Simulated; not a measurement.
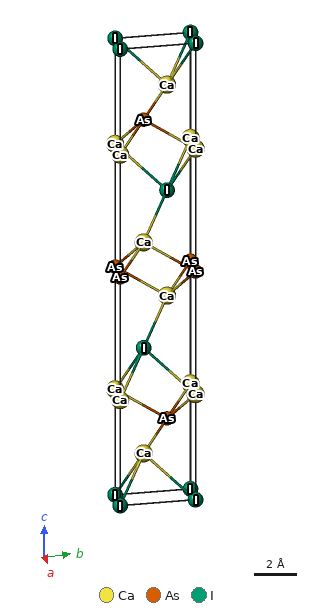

This is a crystal of Ca2AsI (built on the measured structure type) at its r2SCAN-relaxed geometry. Style: ball-and-stick. Shown: the conventional cell (3 times the calculation's cell), from a free direction. Lengths and directions refer to the drawn axes.

These are results of DFT, PBE, plane waves, PAW, not measurements. Set-up: plane-wave cutoff 420 eV; k-point mesh 8 × 8 × 8; occupations fermi dirac; smearing width 0.02 eV; no spin polarisation.

Change: The cell is strained by 0.0 % along c and +1.6 % across it (volume +3.3 %). The atoms were relaxed with r2SCAN under that strain, and this is a single point on that geometry.

Input file:
```yaml
crystal:
  lattice:
    - [2.227640923, 1.2861290865, 7.4573618718]
    - [-2.227640923, 1.2861290865, 7.4573618718]
    - [0.0, -2.5722581732, 7.4573618717]
  atoms:
    - { symbol: Ca, position: [0.2305794247, 0.2305794247, 0.2305794247] }
    - { symbol: Ca, position: [0.7694205753, 0.7694205753, 0.7694205753] }
    - { symbol: As, position: [0.5, 0.5, 0.5] }
    - { symbol: I, position: [0.0, 0.0, 0.0] }
kpoints:
  mp_grid: { grid: [8, 8, 8] }
  band_path:
    path:
      - [0.0, 0.0, 0.0]
      - [0.5, 0.5, 0.5]
      - [0.8141387755, 0.1858612245, 0.5]
      - [0.5, -0.1858612245, 0.1858612245]
      - [0.5, 0.0, 0.0]
      - [0.3429306123, -0.3429306123, 0.0]
      - [0.6570693877, 0.0, 0.3429306123]
      - [0.5, 0.0, 0.5]
      - [0.0, 0.5, 0.5]
    npoints: 1
hamiltonian:
  xc: pbe
scf:
  occupations: { method: fermi_dirac, width: 0.02 }
  n_extra_bands: 5
output:
  forces: true
  stress: true
  eigenvalues: true
```

Command:
```bash
dft run input.yaml --threads 4 --pin off --max-ram 4608MiB --backend cpu --events-out ev --progress --plain --runs-dir out
```

Q: What is the effect?

A: The energy rises by 1.8 meV per atom. The pressure goes from 0.4 to −0.6 GPa. The principal stresses (compression positive) are −0.1 GPa along c and −0.9 GPa across it. The largest forces, 0.018 eV/Å, act on Ca1 and Ca2. Near-neighbour distances before and after: Ca–I 3.411 → 3.450 Å, As–Ca 2.913 → 2.943 Å. The space group stays R-3m (No. 166).

Drawn alike, the variant:

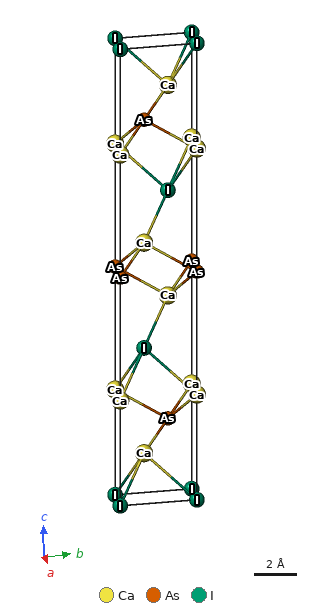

Cost: of two timed runs behind this (PBE single point; inputs of 4 atoms), the shorter needed 5.5 s of wall time and the longer 6.8 s, on 4 threads of Arm Neoverse V1. The hosts were shared, so the times are rough. The program was a development build.
